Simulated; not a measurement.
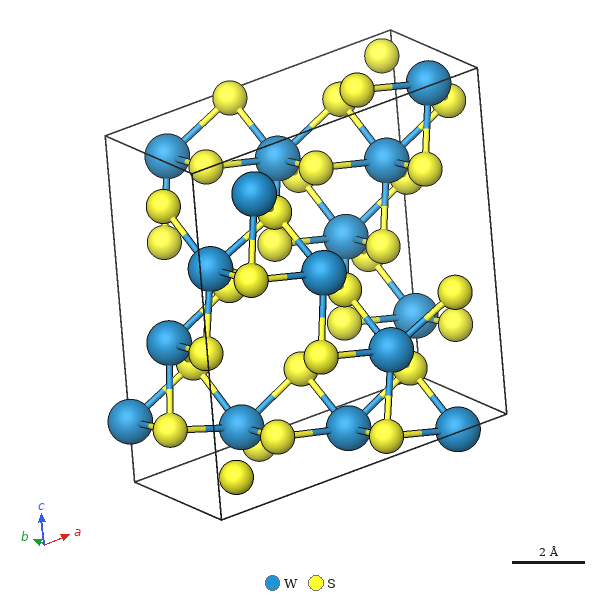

Ball-and-stick drawing of the structure, looking slightly off an axis. Lines trace the edges of the supercell. The host is WS$_{2}$, in a cell of 39 sites, and the cell carries a charge of -3.

> Where does the cell differ from the host, and how?

A tungsten vacancy. Around the empty site lie six S at about 2.4 to 2.5 Å.

Setup: DFT PBE, scalar-relativistic, plane waves, PAW; E_cut = 420 eV, 2×2×2 k-mesh, Gaussian smearing of 0.01 eV, collinear spins.

> Does the defect leave unpaired spin?

Yes, 1.0 μB in the cell.

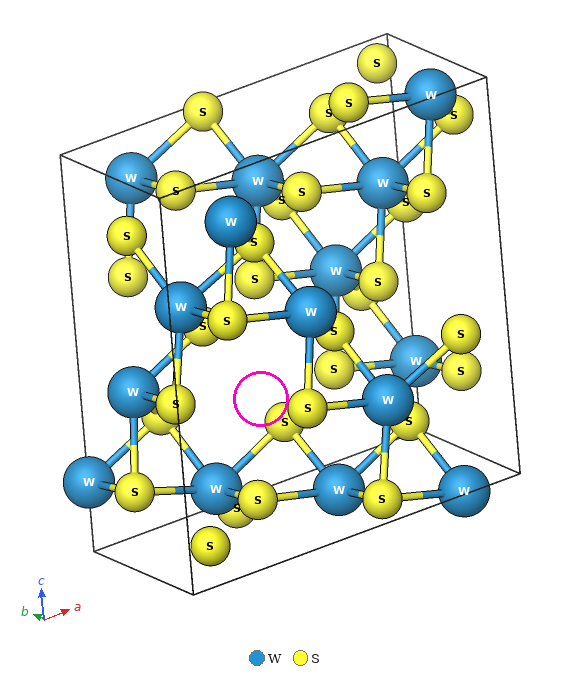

The same cell with a ring at the defect's site.

The atoms were relaxed in the host's cell with DFT PBE, scalar-relativistic, plane waves, PAW.

The PBE relaxation behind this (38 atoms in its input) took 7.3 min of wall time on 4 threads of Arm Neoverse V1, with a peak memory of 3.6 GiB. The machine was shared with other jobs. The program was a development build.
